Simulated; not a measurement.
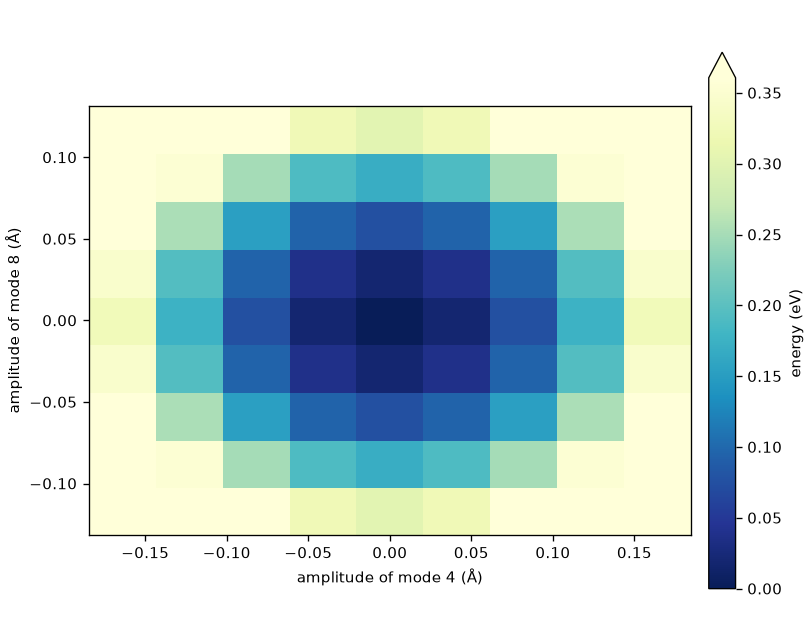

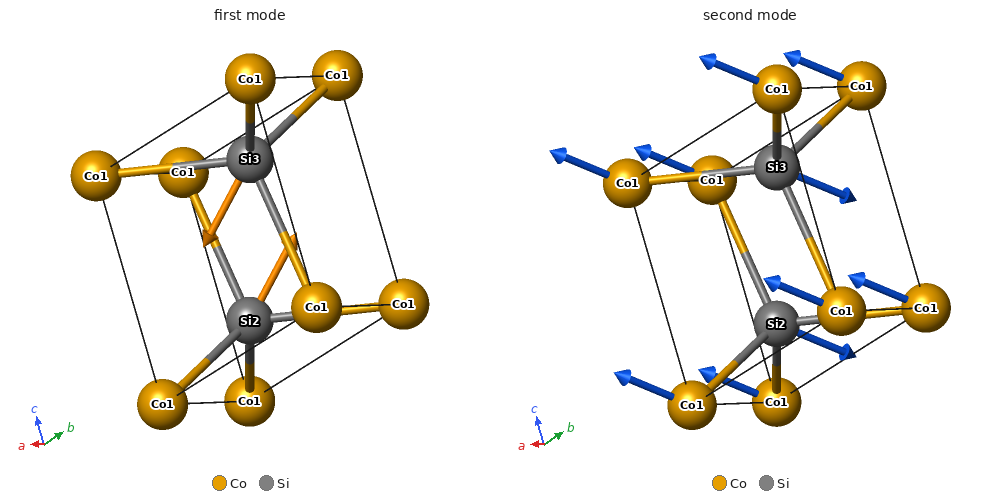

Energy landscape of CoSi2 (Fm-3m, No. 225; 3 atoms in the cell). The energy is mapped over two normal modes frozen in (zone-centre modes of the 3-atom cell of this scan). First axis: amplitude of mode 4 (328 cm⁻¹), largest displacement. Second axis: amplitude of mode 8 (331 cm⁻¹), largest displacement. Nothing is relaxed (the cell and all other modes fixed). The scan uses a 9 × 9 grid; 25 points were computed and 56 follow by symmetry. Points are written as (first, second). Energies: eV per cell, counted from the lowest grid point. The runs have no spin polarisation; a magnetic state may lie lower. These are results of an electronic-structure code, DFT PBE, scalar-relativistic, plane waves, PAW, not measurements. Settings: cutoff 520 eV, k-mesh 12×12×12, gaussian smearing 0.15 eV, no spin polarisation.

In the figure: one coloured cell a grid point, one colour for all values above the top of the scale. The second picture is the structure at the lowest point

What does the map say about the system?

The lowest grid point is at (0.000 Å, 0.000 Å). It is the only kind of minimum in the scanned range. The highest grid point, (−0.164 Å, −0.117 Å), lies 0.653 eV above the lowest.

Each point was launched as `dft run input.yaml --threads 2 --pin off --max-ram 4096MiB --backend cpu --events-out ev --progress --plain --runs-dir out`. The whole map (25 points run) took 12 min on 2 threads of Arm Neoverse N1, on a shared host.

PAW datasets: the set soft_1.
